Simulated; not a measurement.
# Run report: PdTe, single-point calculation (part 2 of 2)

Continued. System: PdTe (P6₃/mmc, 4 atoms in the cell). Method: DFT PBE+U, scalar-relativistic, plane waves, PAW, Ueff = 2 eV on Pd atom 3 d; Ueff = 2 eV on Pd atom 4 d, spin-polarised; cutoff 420 eV, 5×5×4 k-mesh, Gaussian smearing of 0.05 eV, collinear spins. The structure derives from an entry of the Crystallography Open Database. It belongs to a series of runs on one base structure; here: random orbitals: random, high filling.

Geometry of the input (Å; fractional positions):
```
4.1521  0.0000  0.0000
-2.0760  3.5958  0.0000
0.0000  0.0000  5.6719
Te 0.3333  0.6667  0.2500
Te 0.6667  0.3333  0.7500
Pd 0.0000  0.0000  0.0000
Pd 0.0000  0.0000  0.5000
```

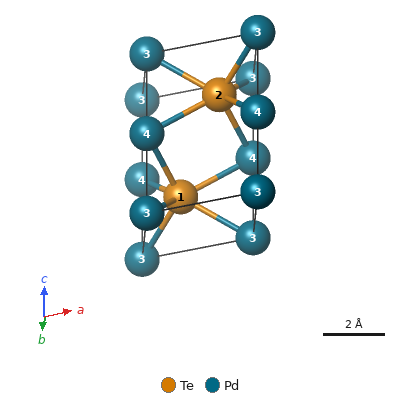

Fig. 1: The input geometry (ball-and-stick view of the cell of the calculation, seen at an oblique angle; atoms are numbered from 1 in the order of the input). An atom can appear more than once, as a periodic image.

What the program printed, continued:
```
SCF iter   1: F=—  HF=-27905.196068 eV  |F-HF|=—  |Δ(HF+E_count)|=         —  Δρ=8.06e-2 (↑7.94e-2 ↓8.06e-2)  dr2=1.98e1  dr2_m=1.81e0  M=0.116 μB ∫|m|=2.162 μB  β_m=0.30  ethr=3.10e-3  ⟨swp⟩=7.0  Hψ=18794  notcnv=0  defer=31
preconditioner: auto → Kerker (q_TF=auto, 2.630 Å⁻¹)  [metal: Δε(μ)=0.017 eV  Ē_g=9.849 eV  σ=0.050 eV  W_gap=0.19  n_scr=22 (ndim 8)  ℏωp=22.8 eV  f_vac=0.009  D(μ)=2.10/eV (n_scr^D=20)]
spin=Collinear: Kerker preconditioning applied to the charge; magnetization (m = ρ↑ − ρ↓) channel mixes plain (no charge-response kernel on spin).
SCF iter   2: F=—  HF=-27902.498566 eV  |F-HF|=—  |Δ(HF+E_count)|=    2.70e0  Δρ=5.22e-2 (↑5.06e-2 ↓5.22e-2)  dr2=2.87e0  dr2_m=1.55e0  M=0.125 μB ∫|m|=1.496 μB  β_m=0.30  ethr=3.10e-3  ⟨swp⟩=3.0  Hψ=9051  notcnv=0  defer=354
SCF iter   3: F=—  HF=-27902.234535 eV  |F-HF|=—  |Δ(HF+E_count)|=   2.64e-1  Δρ=4.09e-2 (↑4.09e-2 ↓4.06e-2)  dr2=1.62e-1  dr2_m=1.20e0  M=0.226 μB ∫|m|=1.077 μB  β_m=0.30  ethr=3.10e-3  ⟨swp⟩=2.1  Hψ=6404  notcnv=0  defer=357
SCF iter   4: F=—  HF=-27902.380722 eV  |F-HF|=—  |Δ(HF+E_count)|=   1.46e-1  Δρ=3.10e-2 (↑2.99e-2 ↓3.10e-2)  dr2=2.09e-2  dr2_m=7.13e-1  M=0.225 μB ∫|m|=0.947 μB  β_m=0.30  ethr=2.38e-4  ⟨swp⟩=2.0  Hψ=8237  notcnv=0  defer=384
SCF iter   5: F=—  HF=-27902.476264 eV  |F-HF|=—  |Δ(HF+E_count)|=   9.55e-2  Δρ=2.34e-2 (↑2.30e-2 ↓2.34e-2)  dr2=8.19e-3  dr2_m=4.15e-1  M=0.239 μB ∫|m|=0.860 μB  β_m=0.30  ethr=3.08e-5  ⟨swp⟩=2.0  Hψ=7770  notcnv=0  defer=384
SCF iter   6: F=—  HF=-27902.526743 eV  |F-HF|=—  |Δ(HF+E_count)|=   5.05e-2  Δρ=1.77e-2 (↑1.77e-2 ↓1.70e-2)  dr2=1.53e-3  dr2_m=2.32e-1  M=0.252 μB ∫|m|=0.811 μB  β_m=0.30  ethr=1.20e-5  ⟨swp⟩=2.1  Hψ=6662  notcnv=0  defer=384
Mixer restart at iter 6: flushing history
SCF iter   7: F=—  HF=-27904.037696 eV  |F-HF|=—  |Δ(HF+E_count)|=         —  Δρ=1.77e-2 (↑1.57e-2 ↓1.77e-2)  dr2=3.74e-2  dr2_m=2.09e-1  M=0.173 μB ∫|m|=0.583 μB  β_m=0.30  ethr=2.24e-6  ⟨swp⟩=2.5  Hψ=6785  notcnv=0  defer=380
Mixer restart at iter 7: flushing history
spin-set hold released at iteration 7 (site moments contracting): the magnetisation degrees of freedom join the quasi-Newton model from the next iteration; the mixer history was flushed
SCF iter   8: F=—  HF=-27904.871290 eV  |F-HF|=—  |Δ(HF+E_count)|=   8.34e-1  Δρ=1.57e-2 (↑1.38e-2 ↓1.57e-2)  dr2=4.29e-2  dr2_m=1.59e-1  M=0.104 μB ∫|m|=0.437 μB  β_m=0.65  ethr=2.24e-6  ⟨swp⟩=2.1  Hψ=8450  notcnv=0  defer=380
SCF iter   9: F=—  HF=-27905.823871 eV  |F-HF|=—  |Δ(HF+E_count)|=   9.53e-1  Δρ=3.80e-3 (↑3.80e-3 ↓2.86e-3)  dr2=1.40e-2  dr2_m=4.68e-3  M=0.001 μB ∫|m|=0.062 μB  β_m=0.72  ethr=2.24e-6  ⟨swp⟩=3.2  Hψ=10389  notcnv=0  defer=384
SCF iter  10: F=—  HF=-27905.828348 eV  |F-HF|=—  |Δ(HF+E_count)|=   4.48e-3  Δρ=2.14e-3 (↑1.27e-3 ↓2.14e-3)  dr2=4.71e-3  dr2_m=1.64e-3  M=0.003 μB ∫|m|=0.040 μB  β_m=0.72  ethr=2.24e-6  ⟨swp⟩=2.2  Hψ=9162  notcnv=0  defer=372
SCF iter  11: F=—  HF=-27905.828442 eV  |F-HF|=—  |Δ(HF+E_count)|=   9.33e-5  Δρ=7.70e-4 (↑7.70e-4 ↓5.77e-4)  dr2=2.46e-4  dr2_m=3.22e-4  M=0.002 μB ∫|m|=0.019 μB  β_m=0.83  ethr=2.24e-6  ⟨swp⟩=2.0  Hψ=7311  notcnv=0  defer=372
SCF iter  12: F=—  HF=-27905.828679 eV  |F-HF|=—  |Δ(HF+E_count)|=   2.38e-4  Δρ=2.95e-4 (↑1.26e-4 ↓2.95e-4)  dr2=1.76e-4  dr2_m=1.01e-5  M=0.001 μB ∫|m|=0.004 μB  β_m=0.72  ethr=3.61e-7  ⟨swp⟩=2.0  Hψ=7383  notcnv=0  defer=372
SCF iter  13: F=—  HF=-27905.828667 eV  |F-HF|=—  |Δ(HF+E_count)|=   1.26e-5  Δρ=5.61e-5 (↑5.23e-5 ↓5.61e-5)  dr2=7.75e-6  dr2_m=6.51e-7  M=0.000 μB ∫|m|=0.001 μB  β_m=0.86  ethr=2.59e-7  ⟨swp⟩=2.0  Hψ=5202  notcnv=0  defer=372
SCF iter  14: F=—  HF=-27905.828665 eV  |F-HF|=—  |Δ(HF+E_count)|=   2.28e-6  Δρ=1.56e-5 (↑1.56e-5 ↓1.41e-5)  dr2=1.40e-6  dr2_m=7.03e-9  M=0.000 μB ∫|m|=0.000 μB  β_m=0.93  ethr=1.14e-8  ⟨swp⟩=2.0  Hψ=5728  notcnv=0  defer=372
SCF iter  15: F=—  HF=-27905.828665 eV  |F-HF|=—  |Δ(HF+E_count)|=   4.40e-7  Δρ=5.97e-6 (↑5.97e-6 ↓5.56e-6)  dr2=2.05e-7  dr2_m=3.53e-9  M=-0.000 μB ∫|m|=0.000 μB  β_m=0.97  ethr=2.07e-9  ⟨swp⟩=2.0  Hψ=5688  notcnv=0  defer=372
iter 16 did not close the SCF: its close was put off for a magnetic moment that had not settled (scf_convergence_deferred on its scf_iter line)
SCF iter  16: F=-27905.828665 eV  HF=-27905.828665 eV  |F-HF|=4.04e-9  |Δ(HF+E_count)|=   8.61e-8  Δρ=1.95e-6 (↑1.80e-6 ↓1.95e-6)  dr2=6.32e-9  dr2_m=1.13e-9  M=-0.000 μB ∫|m|=0.000 μB  β_m=0.98  ethr=1.47e-10  ⟨swp⟩=15.1  Hψ=32122  notcnv=0
SCF iter  17: F=-27905.828665 eV  HF=-27905.828665 eV  |F-HF|=3.27e-11  |Δ(HF+E_count)|=   5.49e-9  Δρ=4.90e-7 (↑4.90e-7 ↓4.84e-7)  dr2=1.01e-9  dr2_m=3.67e-11  M=-0.000 μB ∫|m|=0.000 μB  ethr=9.30e-12  ⟨swp⟩=5.1  Hψ=21673  notcnv=0
WARN: the starting moments were not kept: the SCF closed with an absolute magnetisation of 7.6e-6 μB, where they sum to 4 μB in size (2 sites). That is at most 0.1 of that sum. Measured as dr2_m measures the in/out step, that magnetisation stands 6.2e-12 eV from none, at or under the dr2_threshold of 1.0e-7 eV: it is no larger than a step whose dr2_m would equal this threshold. The system may hold no moment; this SCF shows only that its start led to no more than that. To try another start: raise the starting moments (crystal.atoms[].spin, magnetization.per_species, magnetization.initial_magnetization, or on a non-collinear deck that types none of these the spinor_matrix: blocks that start its atoms; where the total moment is fixed, keep their sum and leave initial_magnetization as it is; typed ones take the place of any that the run laid by itself, positive ones on a crystal's lanthanoids without a Hubbard term where scf.initial_density.shell_occupations: [] is typed) or, if the notice of its spin-set hold's release reads "site moments contracting" or "site moments show no strong build", lengthen the hold (scf.mixing.spin_hold: { on: { confirm: 4 } }). Each may lead to a state that holds a moment. A second SCF, from the converged charge density, with the starting moments and any scf.initial_density.shell_occupations laid on it anew, would have followed, and was not run: the deck does not ask for one (magnetization.retry_lost_moments is false, the default). To let it run, set magnetization.retry_lost_moments: true and run the deck again, where that key's refused combinations let it; where memory then withholds it, that run's warning says so.
WARN: hamiltonian.hubbard: on 2 of 4 specified blocks the occupation matrix of this SCF's result fails the test of the specified filling. At site 2 ↓ (sites count from 0 in the list of atoms of the cell that this SCF solves) the least filled combination of the orbitals specified full has occupation 0.898, and the fullest combination of the orbitals specified empty has occupation 0.959; the filling counts as kept where the first is at least 0.75 and exceeds the second by more than 0.25. The same holds at site 3 ↑. The state of this SCF's result may not hold the specified filling, though these bounds can also misjudge a state that does. This warning does not say which state is lower in energy, or whether the specified filling is a self-consistent state at all; see hamiltonian.hubbard.sites[].starting_ns, Limitations, and scf.initial_density.shell_occupations in the input reference
SCF 1 converged in 17 iterations: F = -27905.828665 eV  dr2 = 1.01e-9
  greatest PAW one-centre occupation: 0.999 electrons in one spin orbital (limit 2), on the Pd atom at site 2 (counted from 0), in its partial waves of l = 0
SCF converged after 17 iterations
Magnetization: -0.0000 μB (34.0000 up, 34.0000 down)
Absolute magnetization: 0.0000 μB (∫|ρ↑−ρ↓|, with the PAW one-centre terms)
Spin contamination: 0.0000 ħ² per cell (⟨S²⟩ above its minimum at these occupations)
Per-site moments (μB) at R_I (Å): [(-8.349804543436418e-7, 1.1488913688301883), (-8.349804545482693e-7, 1.1488913688301883), (-9.526554588693202e-7, 1.1488913688301883), (-1.0828420264839913e-7, 1.1488913688301883)]
Free energy (F): -27905.828665 eV
Harris-Foulkes:  -27905.828665 eV  (|F-HF|=3.27e-11)
Internal energy: -27905.825832 eV  (E = F + TS)
E sigma→0 (E₀):  -27905.827248 eV
Entropy (-TS):   -0.002834 eV (-0.708 meV/atom)
Fermi energy:    14.798444 eV
--- Per-component energies (eV) ---
  E_band       = -829.121518
  E_kinetic    = 1395.784434
  E_local      = -6536.227609  (includes V_loc(G=0)·N_el)
  E_nonlocal   = -183.992863
  E_hartree    = 3284.842714
  E_xc         = -587.815636
  E_vxc        = -634.206684  (∫ρ·V_xc dr)
  E_hubbard    = 1.069844  (on-site DFT+U / exact-exchange correction)
  E_vhub       = -16.664481  (the Hubbard potential's part of the band-sum identity)
  E_paw        = -16828.356407  (= ΣΔE_a)
  E_vpaw       = -1423.499617  (= ΣTr[D̂ρ^β])
  E_aug_tail   = 0.000066  (compensation charges beyond the density's cutoff)
  E_ewald      = -8451.130375
  E_smearing   = -0.002834  (= −TS)
  E_closure    = 0.000000  (closes the sum)
  Σ components = -27905.828665   (vs F -27905.828665, Δ=0.00e0)
--- Specified on-site occupations, and those of the state reported ---
  electrons in the specified blocks: 15.6000 specified, 18.8042 found
  site 3 (l=d) ↑: largest change of an orbital's occupation 0.9649; electrons 2.9500 specified, 4.7010 found; spectral distance 1.2114
  site 2 (l=d) ↓: largest change of an orbital's occupation 0.9409; electrons 2.9500 specified, 4.7010 found; spectral distance 1.2114
  site 2 (l=d) ↑: largest change of an orbital's occupation 0.0936; electrons 4.8500 specified, 4.7010 found; spectral distance 0.1344
  site 3 (l=d) ↓: largest change of an orbital's occupation 0.0936; electrons 4.8500 specified, 4.7010 found; spectral distance 0.1344
--- Forces (eV/Å), atoms counted from 1 ---
  atom   1  Te     0.00000029    -0.00000080    -0.00000643
  atom   2  Te    -0.00000029     0.00000080     0.00000643
  atom   3  Pd     0.00000000     0.00000000     0.00000000
  atom   4  Pd     0.00000000     0.00000000     0.00000000
  max |Σ_I F_I| component: 0.00e0 eV/Å
--- Stress (GPa, compression-positive) ---
        4.455817      -0.000002       0.000004
       -0.000002       4.455806       0.000004
        0.000004       0.000004       3.407876
  P = ⅓ Tr σ = 4.1065 GPa (41.065 kbar)
--- Band table (eV; the first three rows and the last of 102) ---
  k-point 0 ↑: bands = ["-69.3550", "-69.3430", "-35.1781", "-35.1428", "-35.1428", "-35.1269", "-35.1269", "-35.0151", "-22.7388", "-22.7388", "-22.7344", "-22.7344", "-22.7300", "-22.7300", "-22.7273", "-22.7273", "-22.7266", "-22.7266", "1.4396", "3.7997", "8.2338", "9.1338", "9.1338", "9.7765", "10.5596", "10.5596", "11.1259", "11.1259", "12.1732", "12.1732", "13.8488", "13.8488", "14.2107", "15.3818", "16.5910", "16.5910", "17.3548", "18.3762", "20.2176", "20.2176", "23.1525", "23.1525", "23.5525", "24.0491"]
  k-point 1 ↑: bands = ["-69.3527", "-69.3443", "-35.1549", "-35.1405", "-35.1405", "-35.1293", "-35.1293", "-35.0396", "-22.7373", "-22.7373", "-22.7344", "-22.7344", "-22.7307", "-22.7307", "-22.7274", "-22.7274", "-22.7273", "-22.7273", "1.6771", "3.2597", "9.0158", "9.3477", "9.3477", "10.0314", "10.7170", "10.7170", "10.7270", "10.7270", "11.7177", "11.7177", "13.5217", "14.1628", "14.5936", "14.5936", "16.3759", "16.3759", "18.1022", "19.3641", "20.3624", "20.3624", "22.0813", "22.0813", "22.6799", "22.9768"]
  k-point 2 ↑: bands = ["-69.3480", "-69.3480", "-35.1350", "-35.1350", "-35.1350", "-35.1350", "-35.0980", "-35.0979", "-22.7344", "-22.7344", "-22.7337", "-22.7337", "-22.7337", "-22.7337", "-22.7277", "-22.7277", "-22.7277", "-22.7277", "2.3460", "2.3460", "9.9456", "9.9456", "9.9456", "9.9456", "10.1744", "10.1744", "11.1415", "11.1415", "11.1415", "11.1415", "12.9111", "12.9111", "15.6778", "15.6778", "15.6778", "15.6778", "19.4969", "19.4969", "20.9276", "20.9276", "20.9276", "20.9276", "21.8060", "21.8060"]
  k-point 50 ↓: bands = ["-69.3530", "-69.3441", "-35.1548", "-35.1420", "-35.1411", "-35.1306", "-35.1300", "-35.0397", "-22.7372", "-22.7361", "-22.7360", "-22.7325", "-22.7300", "-22.7295", "-22.7274", "-22.7270", "-22.7265", "-22.7261", "2.5112", "3.2300", "8.9723", "8.9869", "9.5853", "9.8754", "10.0969", "10.8125", "10.9686", "11.3773", "11.4960", "11.6377", "12.1419", "12.8308", "13.4007", "14.0828", "14.7736", "16.4363", "19.4249", "19.8231", "20.5158", "20.8936", "21.8636", "23.7409", "23.8278", "25.1628"]
Occupation matrices written to [file]
--- Löwdin populations: 4 sites ---
  site symbol       q [e]    m [muB]
     0     Te     16.3534    -0.0000
     1     Te     16.3534    -0.0000
     2     Pd     17.4078    -0.0000
     3     Pd     17.4079    -0.0000
  spilling = 0.007023 (of n_electrons = 68.000000)
--- Occupation matrices: 2 shells (run DFT+U table (all-electron-ortho-atomic); ε = 4.07e-4) ---
  Pd2 d_4D: site group D3d (-3m)
  Pd2 d_4D up     Tr n = 4.7010  λ = 0.876 0.876 0.976 0.986 0.986  [2× yz 0.28 Eg(1.00) | z2 1.00 A1g(1.00) | 2× x2-y2 0.28 Eg(1.00)]
  Pd2 d_4D dn     Tr n = 4.7010  λ = 0.876 0.876 0.976 0.986 0.986  [2× xz 0.28 Eg(1.00) | z2 1.00 A1g(1.00) | 2× x2-y2 0.28 Eg(1.00)]
  specified occupation → Pd2 d_4D up: matrix, ‖Δ‖_F = 0.1344, Tr Δ = +0.1490, displaced = 0.1127, d_λ = 0.1344; orbital distance = 0.0000
  specified occupation → Pd2 d_4D dn: matrix, ‖Δ‖_F = 1.2829, Tr Δ = -1.7510, displaced = 0.9500, d_λ = 1.2114; orbital distance = 1.3406
  Pd3 d_4D: site group D3d (-3m)
  Pd3 d_4D up     Tr n = 4.7010  λ = 0.876 0.876 0.976 0.986 0.986  [2× yz 0.28 Eg(1.00) | z2 1.00 A1g(1.00) | 2× x2-y2 0.28 Eg(1.00)]
  Pd3 d_4D dn     Tr n = 4.7010  λ = 0.876 0.876 0.976 0.986 0.986  [2× xz 0.28 Eg(1.00) | z2 1.00 A1g(1.00) | 2× x2-y2 0.28 Eg(1.00)]
  specified occupation → Pd3 d_4D up: matrix, ‖Δ‖_F = 1.3378, Tr Δ = -1.7510, displaced = 1.0230, d_λ = 1.2114; orbital distance = 1.7833
  specified occupation → Pd3 d_4D dn: matrix, ‖Δ‖_F = 0.1344, Tr Δ = +0.1490, displaced = 0.1127, d_λ = 0.1344; orbital distance = 0.0000
  Tr n, λ and their labels are of the run-group-symmetrised matrices; stabiliser: 48 of 48 elements of G0×{1,Θ} (closed), max defect 1.9e-6 at τ = 8.6e-5
```

Summary:

| quantity | value |
| --- | --- |
| outcome | converged |
| space group (tolerance 0.01 Å) | P6₃/mmc (194) |
| electrons treated | 68 |
| free energy | −27905.8287 eV |
| Fermi energy | 14.798 eV |
| gap on the k-point mesh | none (metallic) |
| net moment of the cell | 0.00 μB |
| integrated absolute moment | 0.00 μB |
| pressure | 4.11 GPa |
| largest force (length of the vector) | under 0.001 eV/Å |
| hardware | 2 threads of Intel Xeon (Granite Rapids), 32 GiB of memory available, shared host |
| wall time | 12 s (CPU time 22 s) |
| peak memory | 0.68 GiB |

Notes:

The program warns: starting moments were lost or changed; the typed occupations were not kept; the occupation matrices lower the symmetry.
